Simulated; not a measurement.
# C₁₁H: geometry relaxation (part 1 of 4)

The run: geometry relaxation of C₁₁H (slab, 12 atoms in the cell). Method and program: DFT PBEsol, scalar-relativistic, plane waves, PAW.

The structure derives from an entry of the Crystallography Open Database. The run did not end well. The input holds or restrains some coordinates. It belongs to a series of runs on one base structure; here: CH put at a bridge C-C site.

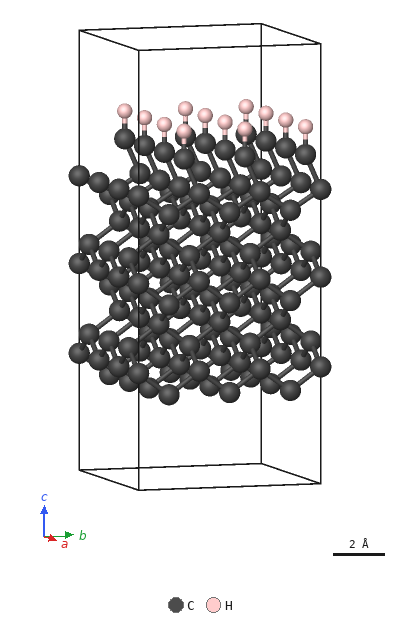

The starting structure (ball-and-stick view of the 3 × 3 repeat of the cell, with the vacuum cut short, seen slightly off an axis). Near neighbours in the crystal (not all of them lie inside the picture): C has 2 C at 1.54 Å; C has 4 C at 1.48 to 1.56 Å; C has 3 C at 1.48 to 1.53 Å; C has 1 C at 1.53 Å and 1 H at 1.10 Å; H has 1 C at 1.10 Å.

### What the run reported

```csv
quantity,value
outcome,stopped at the time limit
hardware,"1 thread of Intel Xeon @ 2.50GHz (Skylake/Cascade Lake), 192 GiB of memory available, shared host"
wall time,20 min
peak memory,0.65 GiB
```

### What went wrong

The run was cut off by its time limit, so the output is incomplete. Notes on the run: starting moments were lost or changed.

### Input file
```yaml
crystal:
  lattice:
    - [2.5129226041, 0.0, 0.0]
    - [0.0, 2.5129226041, 0.0]
    - [0.0, 0.0, 28.0960707628]
  atoms:
    - { symbol: C, position: [0.0, 0.5, 0.3025334066] }
    - { symbol: C, position: [0.0, 0.0, 0.3341553481] }
    - { symbol: C, position: [0.5, 0.0, 0.3657772896] }
    - { symbol: C, position: [0.5, 0.5, 0.3973992312] }
    - { symbol: C, position: [0.0, 0.5, 0.4290211728] }
    - { symbol: C, position: [0.0, 0.0, 0.4605893679] }
    - { symbol: C, position: [0.5, 0.0, 0.4923580804] }
    - { symbol: C, position: [0.5, 0.5, 0.5235621663] }
    - { symbol: C, position: [0.0, 0.5, 0.5564206527] }
    - { symbol: C, position: [0.0, 0.0, 0.5842982129] }
    - { symbol: C, position: [0.0, 0.75, 0.6341272445], spin: 1.0 }
    - { symbol: H, position: [0.0, 0.75, 0.6732786266] }
basis:
  ecutwfc: 420
kpoints:
  mp_grid: { grid: [11, 11, 1] }
hamiltonian:
  xc: pbesol
scf:
  occupations: { method: gaussian, width: 0.05 }
output:
  forces: true
  eigenvalues: true
  populations: true
magnetization:
  spin_polarized: true
relax:
  adjacent_minimum: "off"
  f_tol: 0.03
  max_steps: 70
  constraints: [{ sites: [0, 1, 2, 3, 4] }]
efield:
  axis: 3
  dipole_correction: true
  ramp_width: 0.04
```

Launched with:
```bash
dft run input.yaml --threads 1 --pin off --max-ram 2560MiB --backend cpu --events-out ev --progress --plain --runs-dir out
```

### Log
```
Engine: dft, x86_64-unknown-linux-gnu
Pseudopotentials: kind: paw
Pseudopotential: C, paw, valence charge 4, recommended cutoff 420 eV (normal), C.paw
Pseudopotential: H, paw, valence charge 1, recommended cutoff 420 eV (normal), H.paw
Functional definition: PBEsol
  exchange = pbesol_x
  correlation = pbesol_c
Crystal: 12 atoms, lattice volume = 177.421 Å³
Basis set: ecut = 420 eV, 3445 PW (Γ), exchange–correlation on 36×36×384 points (8 copies of the dense FFT grid, shifted against one another)
Bands: 35, of which v1, the nominal top of the filled ones, is band 23 counted from 1 (22 counted from 0)
Symmetry: 2 space group operations
k-points: 36 of 121 (time reversal used)
Non-local potential: C, projectors of the file, l = 0: 2, l = 1: 2, l = 2: 1
Non-local potential: H, projectors of the file, l = 0: 2, l = 1: 1
PAW form: soft (Blöchl's): semilocal exchange-correlation on the pseudo side does not see the compensation charge
PAW frozen core: C, regenerated for the run's functional, and the local potential with it (the file was generated under x = pbe(κ = 0.804, μ = 0.2195149727645171), c = pbe(β = 0.06672455060314922))
PAW one-centre angular grid: C, 110 points (default); XC on 64 Gauss nodes
PAW one-centre angular grid: H, 110 points (default); XC on 64 Gauss nodes
Initial density: superposition of atomic densities (neutral atoms: chi_scale 0, normalization atom)
Starting moments: Σ|m| = 1 μB on 1 of 12 sites
Initial wavefunctions: pseudopotential atomic-orbital guess
Functional: x = pbesol(κ = 0.804, μ = 0.12345679012345678), c = pbesol(β = 0.046)
SCF iter   1: F=—  HF=-2723.318771 eV  |F-HF|=—  |Δ(HF+E_count)|=         —  Δρ=4.30e-2 (↑4.24e-2 ↓4.30e-2)  dr2=2.58e1  dr2_m=1.34e-1  M=0.309 μB ∫|m|=0.412 μB  β_m=0.30  ethr=3.10e-3  p=0.000 e·Å  D=4.95e-7 V/Å  ΔV_dip=-0.00 eV  dr2_dipole=1.11e1  V_vac-E_F(+/−)=7.83/7.83 eV  ⟨swp⟩=8.1  Hψ=14595  notcnv=0  defer=119
efield: sawtooth ramp at fractional position 0.9679 (placed from the atoms, in the widest stretch of the axis that holds none; the zero of the levels goes with the place), width 0.0400; the density the first Hamiltonian is built on has a dipole p = 0.000 e·Å; the dipole correction subtracts the counter field D = 4.95e-7 V/Å, which shifts the + side's vacuum level by -0.00 eV against the − side's; the planar-averaged density in the ramp window peaks in size at 1.4e-6 e/Å³
preconditioner: auto → LDOS  [metal: Δε(μ)=0.028 eV  Ē_g=15.713 eV  σ=0.050 eV  W_gap=0.30  n_scr=18 (ndim 8)  ℏωp=18.7 eV  f_vac=0.532  D(μ)=1.46/eV (n_scr^D=10)]
spin=Collinear: LDOS preconditioning applied to the charge; magnetization (m = ρ↑ − ρ↓) channel mixes plain (no charge-response kernel on spin).
SCF iter   2: F=—  HF=-2721.300908 eV  |F-HF|=—  |Δ(HF+E_count)|=    2.02e0  Δρ=2.74e-2 (↑2.61e-2 ↓2.74e-2)  dr2=4.22e0  dr2_m=7.87e-2  M=0.334 μB ∫|m|=0.367 μB  β_m=0.30  ethr=3.10e-3  p=0.073 e·Å  D=7.45e-2 V/Å  ΔV_dip=-2.09 eV  dr2_dipole=1.76e-1  V_vac-E_F(+/−)=5.99/8.08 eV  ⟨swp⟩=2.9  Hψ=5030  notcnv=0  defer=489  κ⁻¹=1.0e0(r=1)
SCF iter   3: F=—  HF=-2720.590470 eV  |F-HF|=—  |Δ(HF+E_count)|=   7.10e-1  Δρ=1.70e-2 (↑1.62e-2 ↓1.70e-2)  dr2=1.71e0  dr2_m=5.14e-2  M=0.276 μB ∫|m|=0.312 μB  β_m=0.30  ethr=3.10e-3  p=0.112 e·Å  D=1.14e-1 V/Å  ΔV_dip=-3.20 eV  dr2_dipole=3.63e-2  V_vac-E_F(+/−)=4.72/7.92 eV  ⟨swp⟩=3.8  Hψ=4929  notcnv=0  defer=505  κ⁻¹=2.0e-2(r=2)
SCF iter   4: F=—  HF=-2720.249514 eV  |F-HF|=—  |Δ(HF+E_count)|=   3.41e-1  Δρ=5.85e-3 (↑5.85e-3 ↓5.19e-3)  dr2=2.06e-1  dr2_m=3.43e-2  M=0.228 μB ∫|m|=0.268 μB  β_m=0.30  ethr=3.10e-3  p=0.175 e·Å  D=1.79e-1 V/Å  ΔV_dip=-5.02 eV  dr2_dipole=2.65e-2  V_vac-E_F(+/−)=2.62/7.65 eV  ⟨swp⟩=5.4  Hψ=5367  notcnv=0  defer=506  κ⁻¹=4.0e-4(r=3)
SCF iter   5: F=—  HF=-2720.256907 eV  |F-HF|=—  |Δ(HF+E_count)|=   7.39e-3  Δρ=4.19e-3 (↑4.19e-3 ↓3.63e-3)  dr2=5.28e-2  dr2_m=2.30e-2  M=0.196 μB ∫|m|=0.226 μB  β_m=0.30  ethr=4.58e-4  p=0.180 e·Å  D=1.83e-1 V/Å  ΔV_dip=-5.15 eV  dr2_dipole=2.39e-2  V_vac-E_F(+/−)=2.42/7.57 eV  ⟨swp⟩=4.7  Hψ=4710  notcnv=0  defer=509  κ⁻¹=5.9e-5(r=4)
SCF iter   6: F=—  HF=-2720.265847 eV  |F-HF|=—  |Δ(HF+E_count)|=   8.94e-3  Δρ=3.12e-3 (↑3.12e-3 ↓2.77e-3)  dr2=3.01e-2  dr2_m=1.33e-2  M=0.192 μB ∫|m|=0.216 μB  β_m=0.30  ethr=1.17e-4  p=0.181 e·Å  D=1.85e-1 V/Å  ΔV_dip=-5.19 eV  dr2_dipole=1.49e-2  V_vac-E_F(+/−)=2.40/7.59 eV  ⟨swp⟩=2.1  Hψ=2794  notcnv=0  defer=504  κ⁻¹=5.3e-5(r=5)
SCF iter   7: F=—  HF=-2720.271218 eV  |F-HF|=—  |Δ(HF+E_count)|=   5.37e-3  Δρ=2.26e-3 (↑2.26e-3 ↓2.12e-3)  dr2=6.17e-3  dr2_m=7.64e-3  M=0.196 μB ∫|m|=0.214 μB  β_m=0.30  ethr=6.69e-5  p=0.183 e·Å  D=1.87e-1 V/Å  ΔV_dip=-5.25 eV  dr2_dipole=3.20e-3  V_vac-E_F(+/−)=2.36/7.61 eV  ⟨swp⟩=2.7  Hψ=2599  notcnv=0  defer=503  κ⁻¹=2.2e-6(r=6)
SCF iter   8: F=—  HF=-2720.274694 eV  |F-HF|=—  |Δ(HF+E_count)|=   3.48e-3  Δρ=1.75e-3 (↑1.75e-3 ↓1.70e-3)  dr2=1.30e-3  dr2_m=4.80e-3  M=0.193 μB ∫|m|=0.206 μB  β_m=0.97  ethr=1.37e-5  p=0.184 e·Å  D=1.88e-1 V/Å  ΔV_dip=-5.27 eV  dr2_dipole=6.07e-4  V_vac-E_F(+/−)=2.36/7.63 eV  ⟨swp⟩=2.4  Hψ=3016  notcnv=0  defer=503
Mixer restart at iter 8: flushing history
spin-set hold released at iteration 8 (site moments contracting): the magnetisation degrees of freedom join the quasi-Newton model from the next iteration; the mixer history was flushed
SCF iter   9: F=—  HF=-2720.279707 eV  |F-HF|=—  |Δ(HF+E_count)|=   5.01e-3  Δρ=6.90e-4 (↑5.81e-4 ↓6.90e-4)  dr2=3.22e-4  dr2_m=6.34e-4  M=0.177 μB ∫|m|=0.183 μB  β_m=0.38  ethr=2.88e-6  p=0.184 e·Å  D=1.87e-1 V/Å  ΔV_dip=-5.27 eV  dr2_dipole=1.30e-4  V_vac-E_F(+/−)=2.37/7.63 eV  ⟨swp⟩=2.3  Hψ=3753  notcnv=0  defer=509
density mixer auto → msr1: a metal under ldos (density of states about μ 0.69 of a free-electron gas's, 18 screened modes)
SCF iter  10: F=—  HF=-2720.280140 eV  |F-HF|=—  |Δ(HF+E_count)|=   4.33e-4  Δρ=5.54e-4 (↑4.46e-4 ↓5.54e-4)  dr2=4.76e-4  dr2_m=3.97e-4  M=0.175 μB ∫|m|=0.180 μB  β_m=0.69  ethr=7.16e-7  p=0.184 e·Å  D=1.87e-1 V/Å  ΔV_dip=-5.26 eV  dr2_dipole=2.50e-4  V_vac-E_F(+/−)=2.37/7.63 eV  ⟨swp⟩=2.4  Hψ=3336  notcnv=0  defer=510
SCF iter  11: F=—  HF=-2720.280635 eV  |F-HF|=—  |Δ(HF+E_count)|=   4.95e-4  Δρ=2.61e-4 (↑2.08e-4 ↓2.61e-4)  dr2=1.44e-4  dr2_m=8.81e-5  M=0.172 μB ∫|m|=0.176 μB  β_m=0.85  ethr=7.16e-7  p=0.183 e·Å  D=1.86e-1 V/Å  ΔV_dip=-5.24 eV  dr2_dipole=7.80e-5  V_vac-E_F(+/−)=2.40/7.63 eV  ⟨swp⟩=2.4  Hψ=3718  notcnv=0  defer=510
SCF iter  12: F=—  HF=-2720.280743 eV  |F-HF|=—  |Δ(HF+E_count)|=   1.08e-4  Δρ=3.44e-5 (↑2.54e-5 ↓3.44e-5)  dr2=5.99e-5  dr2_m=4.85e-7  M=0.170 μB ∫|m|=0.173 μB  β_m=0.81  ethr=3.21e-7  p=0.183 e·Å  D=1.86e-1 V/Å  ΔV_dip=-5.23 eV  dr2_dipole=3.20e-5  V_vac-E_F(+/−)=2.40/7.63 eV  ⟨swp⟩=2.5  Hψ=3717  notcnv=0  defer=514
SCF iter  13: F=—  HF=-2720.280743 eV  |F-HF|=—  |Δ(HF+E_count)|=   2.30e-7  Δρ=8.71e-6 (↑6.66e-6 ↓8.71e-6)  dr2=4.43e-7  dr2_m=4.98e-8  M=0.170 μB ∫|m|=0.173 μB  β_m=0.75  ethr=5.00e-8  p=0.182 e·Å  D=1.86e-1 V/Å  ΔV_dip=-5.23 eV  dr2_dipole=4.96e-9  V_vac-E_F(+/−)=2.41/7.63 eV  ⟨swp⟩=23.8  Hψ=22760  notcnv=0
SCF iter  14: F=—  HF=-2720.280743 eV  |F-HF|=—  |Δ(HF+E_count)|=   2.01e-7  Δρ=4.64e-6 (↑4.12e-6 ↓4.64e-6)  dr2=2.66e-7  dr2_m=2.27e-8  M=0.170 μB ∫|m|=0.173 μB  β_m=0.78  ethr=9.83e-10  p=0.182 e·Å  D=1.86e-1 V/Å  ΔV_dip=-5.23 eV  dr2_dipole=1.03e-7  V_vac-E_F(+/−)=2.41/7.63 eV  ⟨swp⟩=8.1  Hψ=8949  notcnv=0
SCF iter  15: F=—  HF=-2720.280743 eV  |F-HF|=—  |Δ(HF+E_count)|=   7.70e-8  Δρ=2.91e-6 (↑2.49e-6 ↓2.91e-6)  dr2=6.29e-9  dr2_m=1.11e-8  M=0.170 μB ∫|m|=0.173 μB  β_m=0.89  ethr=5.90e-10  p=0.182 e·Å  D=1.86e-1 V/Å  ΔV_dip=-5.23 eV  dr2_dipole=7.44e-10  V_vac-E_F(+/−)=2.40/7.63 eV  ⟨swp⟩=6.9  Hψ=7564  notcnv=0
SCF iter  16: F=-2720.280743 eV  HF=-2720.280743 eV  |F-HF|=2.54e-8  |Δ(HF+E_count)|=   4.90e-8  Δρ=2.17e-6 (↑2.17e-6 ↓1.95e-6)  dr2=2.28e-8  dr2_m=6.16e-9  M=0.171 μB ∫|m|=0.173 μB  ethr=1.40e-11  p=0.182 e·Å  D=1.86e-1 V/Å  ΔV_dip=-5.23 eV  dr2_dipole=1.00e-8  V_vac-E_F(+/−)=2.41/7.63 eV  ⟨swp⟩=6.4  Hψ=7616  notcnv=0
SCF 1 converged in 16 iterations: F = -2720.280743 eV  dr2 = 2.28e-8
  greatest PAW one-centre occupation: 0.670 electrons in one spin orbital (limit 2), on the C atom at site 10 (counted from 0), in its partial waves of l = 0
relax step   1: F+E_penalty+E_count = -2720.28074309 eV  Δ(F+E_penalty+E_count) = +0.000e0 eV  max|allowed force component| = 3.850e0 eV/Å  Δτ_max = 0.0000 Å  (16 SCF iters, dr2 threshold 2.25e-5 eV, accepted)
Initial density: handed on by an earlier stage of this run
Starting moments: Σ|m| = 1 μB on 1 of 12 sites; this step starts from the density that it was given
Initial wavefunctions: those handed on with the density
iter 1 solved again at ethr=3.87e-4 eV; its pass at ethr=3.10e-3 eV (dr2=1.74e-1 eV) is discarded
```
